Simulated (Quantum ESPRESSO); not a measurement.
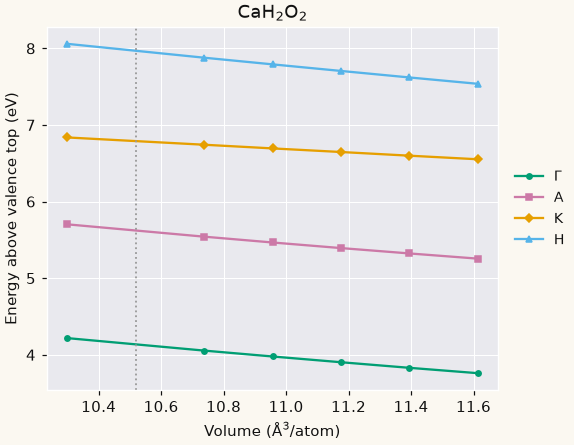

Lowest conduction level at each named k point, counted from the valence-band top at Γ. One run is left out (dotted line).

System: CaH2O2, space group P-3m1, 5 atoms in the cell. The cell is scaled at fixed shape and fractional positions. At 10.96 Å³/atom, a = 3.589 Å, c = 4.911 Å (hexagonal axes). Level of theory: LDA, GBRV 1.5 LDA, no spin polarisation, no spin-orbit coupling, 9×9×6 k mesh, 612 eV cutoff, Fermi-Dirac smearing of 0.05 eV; code Quantum ESPRESSO.

| volume | Γ (eV) | A (eV) | K (eV) | H (eV) | pressure (GPa) |
| --- | --- | --- | --- | --- | --- |
| 10.30 Å³/atom | 4.22 | 5.70 | 6.84 | 8.06 | 5.1 |
| 10.74 Å³/atom | 4.05 | 5.54 | 6.74 | 7.88 | 0.6 |
| 10.96 Å³/atom | 3.98 | 5.47 | 6.69 | 7.79 | −1.4 |
| 11.18 Å³/atom | 3.90 | 5.39 | 6.65 | 7.71 | −3.1 |
| 11.39 Å³/atom | 3.83 | 5.32 | 6.60 | 7.62 | −4.7 |
| 11.61 Å³/atom | 3.76 | 5.25 | 6.55 | 7.54 | −6.1 |

**Estimate the values at 10.52 Å³/atom.**

Fits through the other points against the logarithm of the volume give 4.14 eV at Γ, 5.62 eV at A, 6.79 eV at K and 7.97 eV at H (straight lines). The run itself gives 4.13, 5.62, 6.79 and 7.97 eV, within 0.01 eV of the estimates.

LDA, GGA and most meta-GGA functionals understate gaps. A mesh with an odd division misses points of the zone boundary, where a smaller gap can lie.

Run times: 7 timed runs behind this (LDA single point; inputs of 5 atoms) needed 20 to 23 s of wall time each (median 21 s), on 2 MPI ranks of Intel Xeon Platinum 8259CL (Skylake/Cascade Lake). Launch command: `OMP_NUM_THREADS=1 mpirun -n 2 pw.x -nk 2 -in pw.in > pw.out`. The hosts were shared, so the times are rough. Quantum ESPRESSO was version 7.5.
